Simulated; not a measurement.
**Energy of Ta₂O₅ along a shift of atoms along one path**

System: Ta₂O₅ (Pmm2, 7 atoms in the cell).
Method: DFT r2SCAN, scalar-relativistic, plane waves, PAW, no spin polarisation.

The 7 runs differ only in the geometry, by a shift of atoms along one path in a fixed cell. The shift s is measured from run 4: O3 moves along the Cartesian direction (0.00, 1.00, 0.00), and Ta1, Ta2, O4, O6 and O7 with it in fixed proportion. The structure derives from a Materials Project entry.

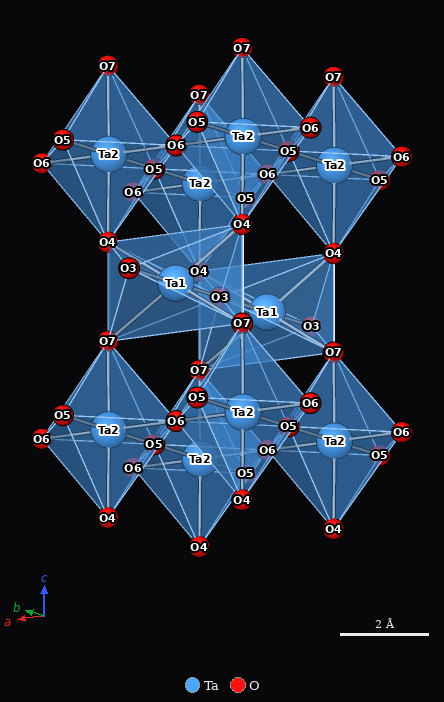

Figure 1. The structure of run 4 (polyhedral view of the cell of the calculation, seen at an oblique angle; polyhedra are completed across the faces of the cell; atoms are numbered from 1 in the order of the input). An atom can appear more than once, as a periodic image.

### Input of run 4
```yaml
crystal:
  lattice:
    - [3.6656528721, 0.0, 0.0]
    - [0.0, 3.8573466781, 0.0]
    - [0.0, 0.0, 6.4561877307]
  atoms:
    - { symbol: Ta, position: [0.5, -0.000330506, 0.5] }
    - { symbol: Ta, position: [0.0, -0.0017391883, 0.0] }
    - { symbol: O, position: [0.5, 0.5116660502, 0.5] }
    - { symbol: O, position: [0.0, 0.0084114876, 0.6796671575] }
    - { symbol: O, position: [0.0, 0.4998574706, 0.0] }
    - { symbol: O, position: [0.5, -0.0049383575, 0.0] }
    - { symbol: O, position: [0.0, 0.0084114876, 0.3203328425] }
basis:
  ecutwfc: 500
kpoints:
  mp_grid: { grid: [8, 8, 4] }
hamiltonian:
  xc: r2scan
scf:
  occupations: { method: gaussian, width: 0.05 }
output:
  forces: true
  stress: true
  eigenvalues: true
```

Command:
```bash
dft run input.yaml --threads 2 --pin off --max-ram 5120MiB --backend cpu --events-out ev --progress --plain --runs-dir out
```

Run 6 differs from it as follows:
```diff
-    - { symbol: Ta, position: [0.5, -0.000330506, 0.5] }
-    - { symbol: Ta, position: [0.0, -0.0017391883, 0.0] }
-    - { symbol: O, position: [0.5, 0.5116660502, 0.5] }
-    - { symbol: O, position: [0.0, 0.0084114876, 0.6796671575] }
-    - { symbol: O, position: [0.0, 0.4998574706, 0.0] }
-    - { symbol: O, position: [0.5, -0.0049383575, 0.0] }
-    - { symbol: O, position: [0.0, 0.0084114876, 0.3203328425] }
+    - { symbol: Ta, position: [0.5, -0.0006610121, 0.5] }
+    - { symbol: Ta, position: [0.0, -0.0034783767, 0.0] }
+    - { symbol: O, position: [0.5, 0.5233321004, 0.5] }
+    - { symbol: O, position: [0.0, 0.0168229751, 0.6796671575] }
+    - { symbol: O, position: [0.0, 0.4997149413, 0.0] }
+    - { symbol: O, position: [0.5, -0.009876715, 0.0] }
+    - { symbol: O, position: [0.0, 0.0168229751, 0.3203328425] }
```

### Results, with one run withheld

```csv
run,shift s of O3 (Å),"free energy per atom, from the lowest run given (meV)",pressure (GPa),gap on the mesh (eV),force along the path (eV/Å)
1,−0.1650,5.62,1.41,0.91,1.000
2,−0.1050,0.81,0.36,0.72,0.244
3,−0.0300,0.00,0.04,0.65,−0.039
4,0.0000,0.39,0.21,0.69,−0.153
5,0.0300,1.46,0.55,0.77,−0.368
6,0.0450,?,?,?,?
7,0.0600,3.77,1.08,0.88,−0.740
```

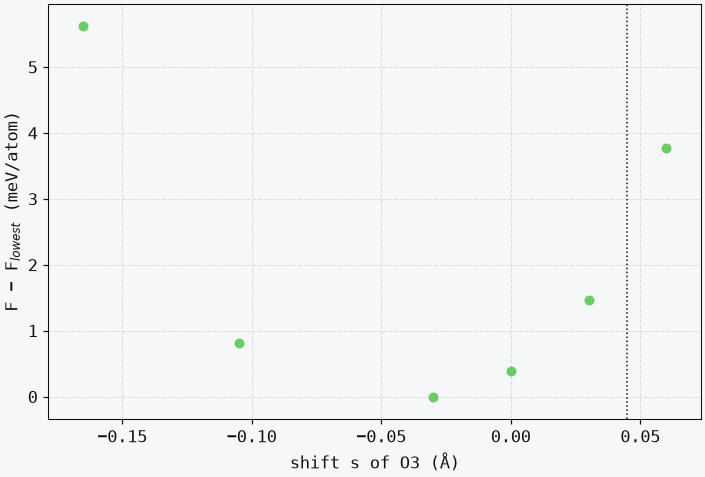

Figure 2. Free energy per atom of the runs given; the dotted line marks run 6.

Estimate the energy of run 6 from the others.

A cubic polynomial in the coordinate, fitted to the 6 runs given, misses them by at most 0.29 meV per atom. With x = s + 0.0350, it reads F = −0.34816 + 9.3718 x + 375.98 x² − 359.58 x³ (meV per atom). At run 6 it gives 2.62 meV per atom, and the run itself gives 2.41. The slope of the fit gives a force −dF/ds of −0.438 eV/Å along the path (summed over the atoms that move), and the printed forces give −0.531 eV/Å. The fit has its minimum at s = −0.0472 Å. The gap on the mesh lies between 0.65 eV (run 3) and 0.91 eV (run 1); run 6 has 0.82 eV. These are gaps of this functional on this mesh, which can miss the band edges; they aren't the measured gap.

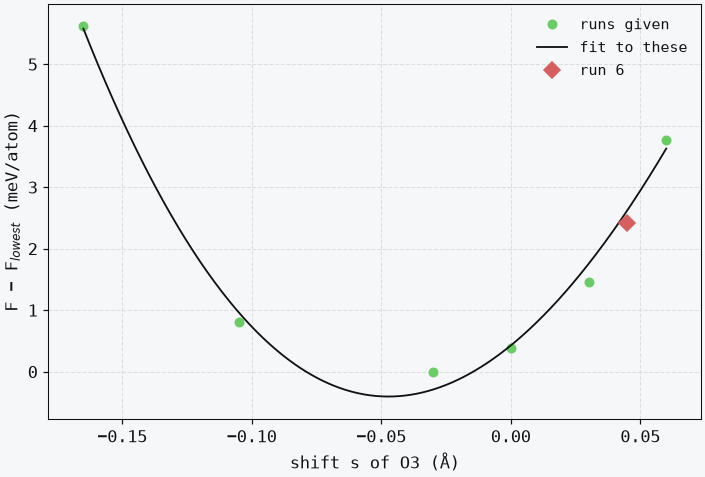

Figure 3. The fit and the withheld run.

### Output, shortened to warnings, some set-up lines, iterations and results (run 6)
```
Basis set: ecut = 500 eV, 2333 PW (Γ), exchange–correlation on 108×120×192 points (64 copies of the dense FFT grid, shifted against one another)
Symmetry: 4 space group operations
k-points: 75 of 256 (time reversal used)
Initial density: superposition of atomic densities (neutral atoms: chi_scale 0, normalization atom), corrected by the library's trained network
[...]
SCF iter   1: F=—  HF=-22737.761484 eV  |F-HF|=—  |Δ(HF+E_count)|=         —  Δρ=1.63e-2  dr2=3.38e-1  dr2_τ=5.29e-1  ethr=1.77e-3  ⟨swp⟩=6.0  Hψ=10891  notcnv=0  defer=2
SCF iter   2: F=—  HF=-22737.788152 eV  |F-HF|=—  |Δ(HF+E_count)|=   2.67e-2  Δρ=7.79e-3  dr2=3.41e-2  dr2_τ=1.57e-2  ethr=6.03e-4  ⟨swp⟩=2.6  Hψ=4955  notcnv=0  defer=163
SCF iter   3: F=—  HF=-22737.787055 eV  |F-HF|=—  |Δ(HF+E_count)|=   1.10e-3  Δρ=3.56e-3  dr2=1.20e-2  dr2_τ=7.88e-4  ethr=6.09e-5  ⟨swp⟩=2.1  Hψ=3751  notcnv=0  defer=88
SCF iter   4: F=—  HF=-22737.785749 eV  |F-HF|=—  |Δ(HF+E_count)|=   1.31e-3  Δρ=8.79e-4  dr2=8.52e-4  dr2_τ=1.23e-4  ethr=2.14e-5  ⟨swp⟩=2.7  Hψ=4357  notcnv=0  defer=88
SCF iter   5: F=—  HF=-22737.785707 eV  |F-HF|=—  |Δ(HF+E_count)|=   4.12e-5  Δρ=4.46e-4  dr2=1.82e-4  dr2_τ=2.44e-5  ethr=1.52e-6  ⟨swp⟩=2.0  Hψ=3874  notcnv=0  defer=88
SCF iter   6: F=—  HF=-22737.785715 eV  |F-HF|=—  |Δ(HF+E_count)|=   7.80e-6  Δρ=1.47e-4  dr2=2.08e-5  dr2_τ=2.50e-6  ethr=3.25e-7  ⟨swp⟩=2.0  Hψ=3850  notcnv=0  defer=88
SCF iter   7: F=—  HF=-22737.785725 eV  |F-HF|=—  |Δ(HF+E_count)|=   1.01e-5  Δρ=8.81e-5  dr2=5.75e-6  dr2_τ=8.54e-7  ethr=3.72e-8  ⟨swp⟩=2.0  Hψ=3956  notcnv=0  defer=88
SCF iter   8: F=—  HF=-22737.785725 eV  |F-HF|=—  |Δ(HF+E_count)|=   1.49e-7  Δρ=2.09e-5  dr2=3.76e-7  dr2_τ=4.28e-8  ethr=1.03e-8  ⟨swp⟩=2.0  Hψ=3885  notcnv=0  defer=88
SCF iter   9: F=-22737.785725 eV  HF=-22737.785725 eV  |F-HF|=3.88e-8  |Δ(HF+E_count)|=   1.57e-7  Δρ=8.38e-6  dr2=6.41e-8  dr2_τ=5.92e-9  ethr=1.79e-10  ⟨swp⟩=8.9  Hψ=11130  …
SCF 1 converged in 9 iterations: F = -22737.785725 eV  dr2 = 6.41e-8
SCF converged after 9 iterations
Free energy (F): -22737.785725 eV
Harris-Foulkes:  -22737.785725 eV  (|F-HF|=3.88e-8)
Internal energy: -22737.785725 eV  (E = F + TS)
E sigma→0 (E₀):  -22737.785725 eV
Fermi energy:    8.909755 eV
--- Per-component energies (eV) ---
  E_band       = -546.867134
  E_kinetic    = 1606.924172
  E_local      = -3796.071025  (includes V_loc(G=0)·N_el)
  E_nonlocal   = 265.228122
  E_hartree    = 1357.250430
  E_xc         = -772.704732
  E_vxc        = -967.662149  (∫ρ·V_xc dr)
  E_paw        = -17646.266734  (= ΣΔE_a)
  E_vpaw       = -425.933840  (= ΣTr[D̂ρ^β])
  E_aug_tail   = 0.005219  (compensation charges beyond the density's cutoff)
  E_vtau       = 56.142307  (kinetic-family band-sum trace: ∫τ·v_τ [+ j·A + Jᵃ·Aᵃ] dr)
  E_ewald      = -3750.478912
  E_core_change = -1.672265  (= ΣΔE_core)
  E_smearing   = -0.000000  (= −TS)
  E_closure    = -0.000000  (closes the sum)
  Σ components = -22737.785725   (vs F -22737.785725, Δ=0.00e0)
--- Forces (eV/Å), atoms counted from 1 ---
  atom   1  Ta     0.00000000     0.32560757     0.00000000
  atom   2  Ta     0.00000000     0.16487773     0.00000000
  atom   3  O     -0.00000000    -0.35846910     0.00000000
  atom   4  O     -0.00000000    -0.08463579     0.03335087
  atom   5  O     -0.00000000    -0.00312259     0.00000000
  atom   6  O      0.00000000     0.04034363     0.00000000
  atom   7  O     -0.00000000    -0.08463579    -0.03335087
  max |Σ_I F_I| component: 3.43e-5 eV/Å
--- Stress (GPa, compression-positive) ---
        0.016819       0.000000       0.000000
        0.000000       2.507566       0.000000
        0.000000       0.000000      -0.143346
  P = ⅓ Tr σ = 0.7937 GPa (7.937 kbar)
```

Notes: Spin–orbit coupling is left out, which matters for Ta.

Time and hardware: 7 timed runs behind this (r2SCAN single point; inputs of 7 atoms) took 12 to 22 s of wall time each (median 18 s), on 2 threads of virtual AMD Turin (Zen 5). The hosts were shared, and the program was a development build.
